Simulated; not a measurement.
**BeSiP2: a relaxation**

The task: find the equilibrium cell of BeSiP2.

Computed with an electronic-structure code (DFT PBE, scalar-relativistic, plane waves, PAW, unless a step's input says otherwise).

### 1 The starting structure

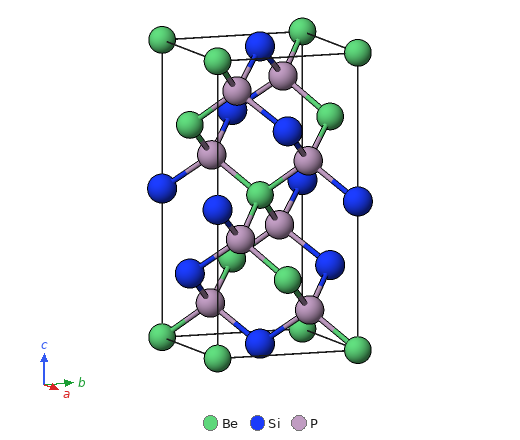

The starting structure, seen slightly off an axis (beryllium green, silicon blue, phosphorus pink). Atoms on the faces are drawn again on the opposite ones. The cell drawn here is the conventional one.

As a file:

```
CELL_PARAMETERS angstrom
-2.55598 2.55598 5.09597
2.55598 -2.55598 5.09597
2.55598 2.55598 -5.09597
ATOMIC_POSITIONS crystal
Be 0.00000 0.00000 0.00000
Be 0.75000 0.25000 0.50000
Si 0.50000 0.50000 0.00000
Si 0.25000 0.75000 0.50000
P 0.11246 0.62500 0.98746
P 0.37500 0.36246 0.48746
P 0.87500 0.88754 0.51254
P 0.63754 0.12500 0.01254
```

The structure comes from the Materials Project (structure only).

### 2 A first look at the start

File input.yaml:

```yaml
crystal:
  lattice:
    - [-2.555981295, 2.555981295, 5.09596919]
    - [2.555981295, -2.555981295, 5.09596919]
    - [2.555981295, 2.555981295, -5.09596919]
  atoms:
    - { symbol: Be, position: [0.0, 0.0, 0.0] }
    - { symbol: Be, position: [0.75, 0.25, 0.5] }
    - { symbol: Si, position: [0.5, 0.5, 0.0] }
    - { symbol: Si, position: [0.25, 0.75, 0.5] }
    - { symbol: P, position: [0.11245649, 0.625, 0.98745649] }
    - { symbol: P, position: [0.375, 0.36245649, 0.48745649] }
    - { symbol: P, position: [0.875, 0.88754351, 0.51254351] }
    - { symbol: P, position: [0.63754351, 0.125, 0.01254351] }
basis:
  ecutwfc: 420
kpoints:
  mp_grid: { grid: [6, 6, 6] }
hamiltonian:
  xc: pbe
scf:
  occupations: { method: gaussian, width: 0.1 }
output:
  forces: true
  stress: true
  eigenvalues: true
```

Command:

```sh
> dft run input.yaml --threads 4 --pin off --max-ram 9216MiB --backend cpu --events-out ev --progress --plain --runs-dir out
```

Output (excerpt; [...] marks lines left out):

```text
[...]
SCF converged after 6 iterations
Free energy (F): -4483.007871 eV
[...]
E sigma→0 (E₀):  -4483.007871 eV
Fermi energy:    7.020300 eV
[...]
--- Forces (eV/Å), atoms counted from 1 ---
  atom   1  Be     0.00000000     0.00000000     0.00000000
  atom   2  Be    -0.00000000    -0.00000000     0.00000000
  atom   3  Si     0.00000000     0.00000000     0.00000000
  atom   4  Si    -0.00000000     0.00000000     0.00000000
  atom   5  P      0.00000000    -0.25284155    -0.00000000
  atom   6  P     -0.25284155     0.00000000     0.00000000
  atom   7  P      0.25284155     0.00000000    -0.00000000
  atom   8  P      0.00000000     0.25284155     0.00000000
[...]
--- Stress (GPa, compression-positive) ---
        1.496687       0.000000       0.000000
        0.000000       1.496687      -0.000000
       -0.000000      -0.000000       1.382647
  P = ⅓ Tr σ = 1.4587 GPa (14.587 kbar)
--- Band table (eV; the first three rows and the last of 30) ---
  k-point 0: bands = ["-6.7681", "-3.4350", "-3.3555", "-3.3555", "-1.8702", "0.3680", "1.9134", "2.1392", "2.1995", "2.1995", "2.2511", "3.6812", "3.6812", "6.4119", "6.4119", "6.4219", "7.6174", "8.3928", "9.7783", "9.7783", "9.8313", "10.2978", "11.3380"]
[...]
```

Wall time 1.8 s (4 threads of Intel Xeon Platinum 8488C (Sapphire Rapids), shared host); peak memory 0.5 GiB.

From the probe: pressure 1.5 GPa, largest force 0.25 eV/Å, gap on this mesh 1.20 eV. By this gap the next run takes a mesh of 8×8×8 and a smearing of 0.02 eV.

### 3 Full relaxation

input.yaml: that of step 2 with these lines changed.

```diff
@@ -17,3 +17,3 @@
 kpoints:
-  mp_grid: { grid: [6, 6, 6] }
+  mp_grid: { grid: [8, 8, 8] }
 hamiltonian:
@@ -21,3 +21,3 @@
 scf:
-  occupations: { method: gaussian, width: 0.1 }
+  occupations: { method: gaussian, width: 0.02 }
 output:
@@ -26 +26,6 @@
   eigenvalues: true
+relax:
+  adjacent_minimum: "off"
+  f_tol: 0.005
+  max_steps: 80
+  cell: { stress_tol: 0.05 }
```

Command:

```sh
> dft run input.yaml --threads 4 --pin off --max-ram 9216MiB --backend cpu --events-out ev --progress --plain --runs-dir out
```

Output:

```text
Warning: RAYON_NUM_THREADS=4 ignored (pool sized by the plan → 4); use --threads N
Engine: dft, x86_64-unknown-linux-gnu
Pseudopotentials: kind: paw
Pseudopotential: Be, paw, valence charge 2, recommended cutoff 420 eV (normal), Be.paw
Pseudopotential: Si, paw, valence charge 4, recommended cutoff 420 eV (normal), Si.paw
Pseudopotential: P, paw, valence charge 5, recommended cutoff 420 eV (normal), P.paw
Functional definition: PBE
  parameter kappa = 0.804
  parameter beta = 0.06672455060314922
  exchange = pbe_x(kappa = kappa, mu = beta*pi^2/3)
  correlation = pbe_c(beta = beta)
Crystal: 8 atoms, lattice volume = 133.169 Å³
Basis set: ecut = 420 eV, 2577 PW (Γ), exchange–correlation on 90×90×90 points (8 copies of the dense FFT grid, shifted against one another)
Bands: 24, of which v1, the nominal top of the filled ones, is band 16 counted from 1 (15 counted from 0)
Symmetry: 8 space group operations
Space group: I-42d (ITA 122), of the structure as read, at distance tolerance 5.1e-5 Å
k-points: 59 of 512 (time reversal used)
Non-local potential: Be, projectors of the file, l = 0: 2, l = 1: 2, l = 2: 1
Non-local potential: Si, projectors of the file, l = 0: 2, l = 1: 2, l = 2: 2
Non-local potential: P, projectors of the file, l = 0: 2, l = 1: 2, l = 2: 2
PAW form: soft (Blöchl's): semilocal exchange-correlation on the pseudo side does not see the compensation charge
PAW one-centre angular grid: Be, 110 points (default); XC on 64 Gauss nodes
PAW one-centre angular grid: Si, 110 points (default); XC on 64 Gauss nodes
PAW one-centre angular grid: P, 110 points (default); XC on 64 Gauss nodes
Initial density: superposition of atomic densities (neutral atoms: chi_scale 0, normalization atom), corrected by the library's trained network
Initial wavefunctions: pseudopotential atomic-orbital guess
Functional: x = pbe(κ = 0.804, μ = 0.2195149727645171), c = pbe(β = 0.06672455060314922)
SCF iter   1: F=—  HF=-4483.008403 eV  |F-HF|=—  |Δ(HF+E_count)|=         —  Δρ=1.11e-3  dr2=1.09e-3  ethr=1.77e-3  ⟨swp⟩=9.5  Hψ=9828  notcnv=0  defer=1
preconditioner: auto → Resta (q_TF=auto, 2.151 Å⁻¹)  ε∞=5.0  [insulator: Δε(μ)=1.195 eV  Ē_g=9.062 eV  σ=0.020 eV  W_gap=1.00  n_scr=22 (ndim 8)  ℏωp=18.2 eV  f_vac=0.000  D(μ)=0.00/eV (n_scr^D=0)  ε∞_Penn≈5.0]
SCF iter   2: F=—  HF=-4483.007772 eV  |F-HF|=—  |Δ(HF+E_count)|=   6.30e-4  Δρ=6.48e-4  dr2=3.62e-4  ethr=3.41e-6  ⟨swp⟩=2.9  Hψ=3489  notcnv=0  defer=149
SCF iter   3: F=—  HF=-4483.007942 eV  |F-HF|=—  |Δ(HF+E_count)|=   1.70e-4  Δρ=1.16e-4  dr2=1.83e-5  ethr=1.13e-6  ⟨swp⟩=2.1  Hψ=2013  notcnv=0  defer=149
SCF iter   4: F=—  HF=-4483.007998 eV  |F-HF|=—  |Δ(HF+E_count)|=   5.55e-5  Δρ=4.64e-5  dr2=3.42e-6  ethr=5.73e-8  ⟨swp⟩=2.5  Hψ=2072  notcnv=0  defer=149
iter 5 did not close the SCF: its close was put off for the readings that it lacked (scf_convergence_deferred on its scf_iter line)
SCF iter   5: F=-4483.008000 eV  HF=-4483.008000 eV  |F-HF|=7.23e-8  |Δ(HF+E_count)|=   2.11e-6  Δρ=7.59e-6  dr2=7.54e-8  ethr=1.07e-8  ⟨swp⟩=2.0  Hψ=2162  notcnv=0  defer=149
SCF iter   6: F=-4483.008000 eV  HF=-4483.008000 eV  |F-HF|=3.17e-9  |Δ(HF+E_count)|=   8.03e-8  Δρ=2.01e-6  dr2=4.66e-9  ethr=2.36e-10  ⟨swp⟩=9.1  Hψ=8059  notcnv=0
SCF 1 converged in 6 iterations: F = -4483.008000 eV  dr2 = 4.66e-9
relax step   1: F+E_penalty+E_count = -4483.00799981 eV  Δ(F+E_penalty+E_count) = +0.000e0 eV  max|allowed force component| = 2.529e-1 eV/Å  Δτ_max = 0.0000 Å  P = +1.458 GPa  Ω = 133.169 Å³  (6 SCF iters, dr2 threshold 1.00e-7 eV, accepted)
Crystal: 8 atoms, lattice volume = 134.254 Å³
Basis set: ecut = 420 eV, 2625 PW (Γ), exchange–correlation on 90×90×90 points (8 copies of the dense FFT grid, shifted against one another)
Initial density: handed on by an earlier stage of this run
Initial wavefunctions: those handed on with the density
iter 1 solved again at ethr=4.77e-6 eV; its pass at ethr=3.10e-3 eV (dr2=1.53e-3 eV) is discarded
SCF iter   1: F=—  HF=-4483.021489 eV  |F-HF|=—  |Δ(HF+E_count)|=         —  Δρ=9.36e-4  dr2=1.56e-3  ethr=4.77e-6  ⟨swp⟩=3.5  Hψ=9570  notcnv=0
preconditioner: auto → Resta (q_TF=auto, 2.148 Å⁻¹)  ε∞=5.0  [insulator: Δε(μ)=1.192 eV  Ē_g=9.015 eV  σ=0.020 eV  W_gap=1.00  n_scr=22 (ndim 8)  ℏωp=18.1 eV  f_vac=0.000  D(μ)=0.00/eV (n_scr^D=0)  ε∞_Penn≈5.0]
SCF iter   2: F=—  HF=-4483.021153 eV  |F-HF|=—  |Δ(HF+E_count)|=   3.36e-4  Δρ=4.82e-4  dr2=3.37e-4  ethr=4.77e-6  ⟨swp⟩=2.0  Hψ=1980  notcnv=0
SCF iter   3: F=—  HF=-4483.021147 eV  |F-HF|=—  |Δ(HF+E_count)|=   6.24e-6  Δρ=8.82e-5  dr2=1.22e-5  ethr=1.05e-6  ⟨swp⟩=2.3  Hψ=2353  notcnv=0
SCF iter   4: F=-4483.021152 eV  HF=-4483.021152 eV  |F-HF|=4.29e-7  |Δ(HF+E_count)|=   4.77e-6  Δρ=1.54e-5  dr2=3.72e-7  ethr=2.50e-9  ⟨swp⟩=6.2  Hψ=8586  notcnv=0
SCF 2 converged in 4 iterations: F = -4483.021152 eV  dr2 = 3.72e-7
relax step   2: F+E_penalty+E_count = -4483.02115221 eV  Δ(F+E_penalty+E_count) = -1.315e-2 eV  max|allowed force component| = 8.768e-2 eV/Å  Δτ_max = 0.0101 Å  P = +0.444 GPa  Ω = 134.254 Å³  energy of the carried Pulay correction = -1.421e-4 eV  (4 SCF iters, dr2 threshold 8.00e-7 eV, accepted)
Crystal: 8 atoms, lattice volume = 134.732 Å³
Basis set: ecut = 420 eV, 2657 PW (Γ), exchange–correlation on 90×90×90 points (8 copies of the dense FFT grid, shifted against one another)
iter 1 solved again at ethr=1.41e-6 eV; its pass at ethr=3.10e-3 eV (dr2=4.52e-4 eV) is discarded
SCF iter   1: F=—  HF=-4483.022872 eV  |F-HF|=—  |Δ(HF+E_count)|=         —  Δρ=4.91e-4  dr2=4.60e-4  ethr=1.41e-6  ⟨swp⟩=3.9  Hψ=9629  notcnv=0
preconditioner: auto → Resta (q_TF=auto, 2.147 Å⁻¹)  ε∞=5.0  [insulator: Δε(μ)=1.206 eV  Ē_g=8.994 eV  σ=0.020 eV  W_gap=1.00  n_scr=22 (ndim 8)  ℏωp=18.1 eV  f_vac=0.000  D(μ)=0.00/eV (n_scr^D=0)  ε∞_Penn≈5.0]
SCF iter   2: F=—  HF=-4483.022781 eV  |F-HF|=—  |Δ(HF+E_count)|=   9.17e-5  Δρ=2.47e-4  dr2=8.94e-5  ethr=1.41e-6  ⟨swp⟩=2.0  Hψ=2006  notcnv=0
SCF iter   3: F=—  HF=-4483.022770 eV  |F-HF|=—  |Δ(HF+E_count)|=   1.07e-5  Δρ=4.93e-5  dr2=3.47e-6  ethr=2.79e-7  ⟨swp⟩=2.9  Hψ=2355  notcnv=0
SCF iter   4: F=-4483.022771 eV  HF=-4483.022771 eV  |F-HF|=1.00e-7  |Δ(HF+E_count)|=   1.49e-6  Δρ=7.61e-6  dr2=9.31e-8  ethr=1.68e-9  ⟨swp⟩=7.4  Hψ=7435  notcnv=0
SCF 3 converged in 4 iterations: F = -4483.022771 eV  dr2 = 9.31e-8
relax step   3: F+E_penalty+E_count = -4483.02277137 eV  Δ(F+E_penalty+E_count) = -1.619e-3 eV  max|allowed force component| = 4.982e-3 eV/Å  Δτ_max = 0.0056 Å  P = -0.002 GPa  Ω = 134.732 Å³  energy of the carried Pulay correction = -2.045e-4 eV  (4 SCF iters, dr2 threshold 5.38e-7 eV, accepted)
Initial wavefunctions: pseudopotential atomic-orbital guess (no wavefunctions were taken with the density)
iter 1 solved again at ethr=1.04e-7 eV; its pass at ethr=3.10e-3 eV (dr2=3.34e-5 eV) is discarded
SCF iter   1: F=—  HF=-4483.022941 eV  |F-HF|=—  |Δ(HF+E_count)|=         —  Δρ=1.13e-5  dr2=9.97e-8  ethr=1.04e-7  ⟨swp⟩=4.2  Hψ=14866  notcnv=0
preconditioner: auto → Resta (q_TF=auto, 2.147 Å⁻¹)  ε∞=5.0  [insulator: Δε(μ)=1.208 eV  Ē_g=8.995 eV  σ=0.020 eV  W_gap=1.00  n_scr=22 (ndim 8)  ℏωp=18.1 eV  f_vac=0.000  D(μ)=0.00/eV (n_scr^D=0)  ε∞_Penn≈5.0]
SCF iter   2: F=—  HF=-4483.022987 eV  |F-HF|=—  |Δ(HF+E_count)|=   4.57e-5  Δρ=6.54e-6  dr2=3.91e-8  ethr=3.12e-10  ⟨swp⟩=3.3  Hψ=2750  notcnv=0
SCF iter   3: F=—  HF=-4483.022987 eV  |F-HF|=—  |Δ(HF+E_count)|=   1.52e-7  Δρ=9.86e-7  dr2=1.66e-9  ethr=1.22e-10  ⟨swp⟩=2.0  Hψ=2358  notcnv=0
SCF iter   4: F=-4483.022987 eV  HF=-4483.022987 eV  |F-HF|=1.30e-10  |Δ(HF+E_count)|=   3.23e-9  Δρ=2.13e-7  dr2=2.91e-11  ethr=1.00e-12  ⟨swp⟩=5.3  Hψ=7884  notcnv=0
SCF 4 converged in 4 iterations: F = -4483.022987 eV  dr2 = 2.91e-11
relax step   4: F+E_penalty+E_count = -4483.02298692 eV  Δ(F+E_penalty+E_count) = -2.155e-4 eV  max|allowed force component| = 4.950e-3 eV/Å  Δτ_max = 0.0000 Å  P = +0.002 GPa  Ω = 134.732 Å³  stress off target by 3.78e-2 GPa  SCF on the basis re-selected at this cell (its energy is not comparable with the rows above)  (4 SCF iters)
basis re-selected at this cell: Δ(F+E_penalty+E_count) = -2.155e-4 eV, ΔP = +0.003 GPa vs the last step (what re-selecting the basis moved, of the pressure what is left beyond the Pulay correction that the steps carried, after the strain that the cell walked since its last selection, with what the two solves' SCF thresholds leave and, on support functions, any second-order correction that the steps lacked; it is no measure of the basis error at this ecutwfc). This SCF's stress stands 3.78e-2 GPa from its target on what of the cell is left free (relax.cell.stress_tol is 5.00e-2 GPa) and its largest allowed force component is 4.95e-3 eV/Å (relax.f_tol is 5.00e-3 eV/Å): within both
SCF converged after 4 iterations
Free energy (F): -4483.022987 eV
Harris-Foulkes:  -4483.022987 eV  (|F-HF|=1.30e-10)
Internal energy: -4483.022987 eV  (E = F + TS)
E sigma→0 (E₀):  -4483.022987 eV
Fermi energy:    6.907729 eV
--- Per-component energies (eV) ---
  E_band       = 32.340608
  E_kinetic    = 404.393824
  E_local      = -317.714636  (includes V_loc(G=0)·N_el)
  E_nonlocal   = 196.039674
  E_hartree    = 83.383327
  E_xc         = -396.720934
  E_vxc        = -379.179116  (∫ρ·V_xc dr)
  E_paw        = -3422.113688  (= ΣΔE_a)
  E_vpaw       = -37.965858  (= ΣTr[D̂ρ^β])
  E_aug_tail   = 0.000024  (compensation charges beyond the density's cutoff)
  E_ewald      = -1030.290578
  E_smearing   = -0.000000  (= −TS)
  E_closure    = -0.000000  (closes the sum)
  Σ components = -4483.022987   (vs F -4483.022987, Δ=0.00e0)
--- Forces (eV/Å), atoms counted from 1 ---
  atom   1  Be    -0.00000000     0.00000000    -0.00000000
  atom   2  Be     0.00000000    -0.00000000    -0.00000000
  atom   3  Si    -0.00000000     0.00000000    -0.00000000
  atom   4  Si    -0.00000000     0.00000000     0.00000000
  atom   5  P      0.00000000    -0.00494986    -0.00000000
  atom   6  P     -0.00494986     0.00000000    -0.00000000
  atom   7  P      0.00494986     0.00000000    -0.00000000
  atom   8  P      0.00000000     0.00494986    -0.00000000
  max |Σ_I F_I| component: 6.94e-17 eV/Å
--- Stress (GPa, compression-positive) ---
        0.021619      -0.000000       0.000000
        0.000000       0.021619      -0.000000
        0.000000      -0.000000      -0.037802
  P = ⅓ Tr σ = 0.0018 GPa (0.018 kbar)
--- Band table (eV; the first three rows and the last of 59) ---
  k-point 0: bands = ["-6.7846", "-3.5170", "-3.4350", "-3.4350", "-1.9029", "0.2390", "1.7938", "2.0814", "2.1600", "2.1600", "2.1682", "3.5666", "3.5666", "6.3035", "6.3038", "6.3038", "7.5114", "8.2218", "9.6393", "9.6393", "9.6830", "10.0147", "11.1990", "11.1990"]
  k-point 1: bands = ["-6.6566", "-3.7078", "-3.6143", "-3.4978", "-1.6965", "0.1803", "1.4374", "1.9492", "2.2594", "2.5116", "2.8259", "3.3654", "3.7672", "5.3702", "5.8436", "6.2545", "7.8905", "9.0562", "9.7297", "9.7864", "9.8621", "10.4588", "10.7303", "11.2382"]
  k-point 2: bands = ["-6.2857", "-4.1890", "-3.9582", "-3.5392", "-1.4101", "-0.1855", "1.2071", "1.7048", "2.7795", "3.1900", "3.4101", "3.7734", "4.1006", "4.4532", "4.8739", "6.0763", "8.3087", "9.6378", "9.8627", "10.0953", "10.3120", "10.6062", "10.8382", "11.2516"]
  k-point 58: bands = ["-5.7176", "-5.7176", "-3.5303", "-3.5303", "-0.4833", "-0.4833", "2.9061", "2.9061", "2.9636", "2.9636", "3.7028", "3.7028", "4.3847", "4.3847", "4.7593", "4.7593", "7.5178", "7.5178", "7.7497", "7.7497", "8.8793", "8.8793", "10.5783", "10.5783"]
--- Relaxed structure (3 steps of the walk, 3 accepted, 1 SCFs on fresh bases) ---
  F+E_penalty+E_count = -4483.02298692 eV   max|allowed force component| = 4.950e-3 eV/Å   (the final SCF, on the basis selected at the relaxed cell)
  cell:  # Å, volume = 134.7322 Å³
    - [-2.564790776717424, 2.564790776717424, 5.1204437799910725]
    - [2.564790776717424, -2.564790776717424, 5.1204437799910725]
    - [2.564790776717424, 2.564790776717424, -5.1204437799910725]
  atoms:
    - { symbol: Be, position: [-2.1209117895471696e-20, 2.120911789547159e-20, -6.921310737641629e-35] }
    - { symbol: Be, position: [0.75, 0.25000000000000006, 0.5] }
    - { symbol: Si, position: [0.5, 0.5, -5.266214691683848e-34] }
    - { symbol: Si, position: [0.25000000000000006, 0.75, 0.5] }
    - { symbol: P, position: [0.10938387379178593, 0.6250000000000001, 0.984383873791786] }
    - { symbol: P, position: [0.37500000000000006, 0.35938387379178605, 0.48438387379178605] }
    - { symbol: P, position: [0.875, 0.890616126208214, 0.5156161262082141] }
    - { symbol: P, position: [0.6406161262082142, 0.12500000000000006, 0.01561612620821412] }
```

Wall time 16 s (4 threads of Intel Xeon Platinum 8488C (Sapphire Rapids), shared host); peak memory 0.61 GiB.

Relaxation path:

```
step  energy from step 1 (eV/cell)  largest force component (eV/Å)  pressure (GPa)  volume (Å³)
   1                        0.0000                          0.2529            1.46       133.17
   2                       -0.0132                          0.0877            0.44       134.25
   3                       -0.0148                          0.0050            0.00       134.73
   4                       -0.0150                          0.0050            0.00       134.73
```

Step 1 is the start. Step 4 repeats the geometry before it on a plane-wave basis chosen anew for that cell, so its energy need not be comparable with the rows above.

Lengths and angles in the start's conventional setting:

|  | before | after | change |
| --- | --- | --- | --- |
| a (Å) | 5.112 | 5.130 | +0.3 % |
| b (Å) | 5.112 | 5.130 | +0.3 % |
| c (Å) | 10.192 | 10.241 | +0.5 % |
| volume (Å³/atom) | 16.65 | 16.84 | +1.2 % |
| shortest distance (Å) | 2.175 | 2.175 | 0.0 % |
| space group (0.01 Å) | I-42d | I-42d | same |

The run keeps the 8 symmetry operations of the start, so it could not have lowered the symmetry.

(Continued in part 2 of 2.)
